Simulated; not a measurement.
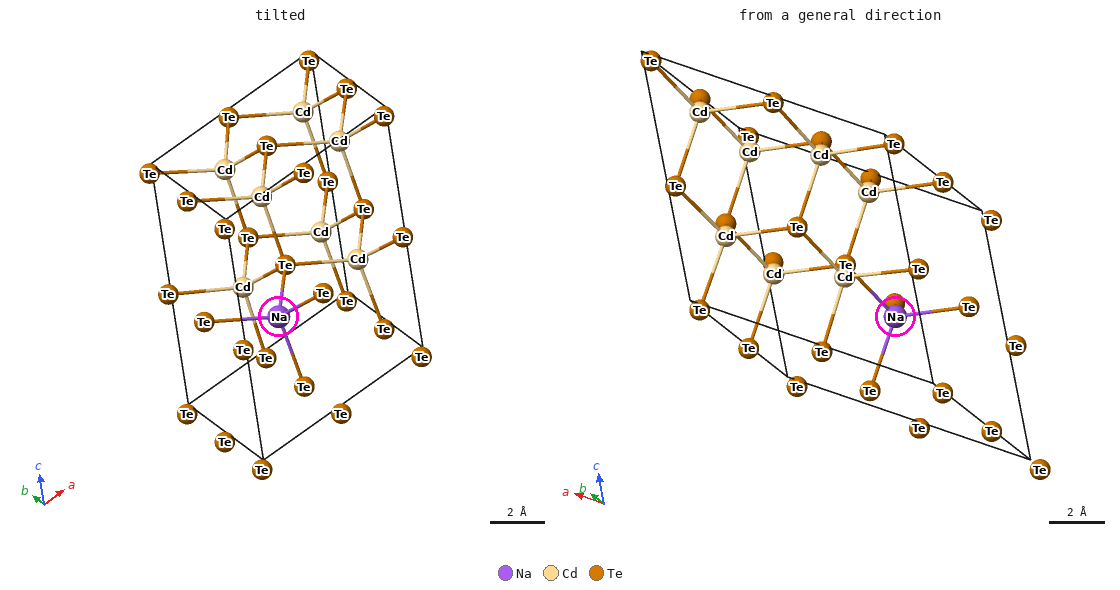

Crystal structure, ball-and-stick style, seen slightly off an axis and from a general direction. The wireframe shows the supercell. The host is CdTe, in a cell of 16 sites, and the cell carries a charge of -1. A ring marks the defect's site.

Q: Describe the defect.

A: Sodium on a cadmium site (a substitutional impurity). It is bonded to four Te in a tetrahedral arrangement at about 2.9 Å.

The atoms were relaxed in the host's cell with DFT PBE, scalar-relativistic, plane waves, PAW.

The PBE relaxation behind this (16 atoms in its input) needed 3.2 min of wall time on 4 threads of Intel Xeon at 2.7 GHz, with a peak memory of 2.6 GiB. The machine was shared, and the program was a development build.
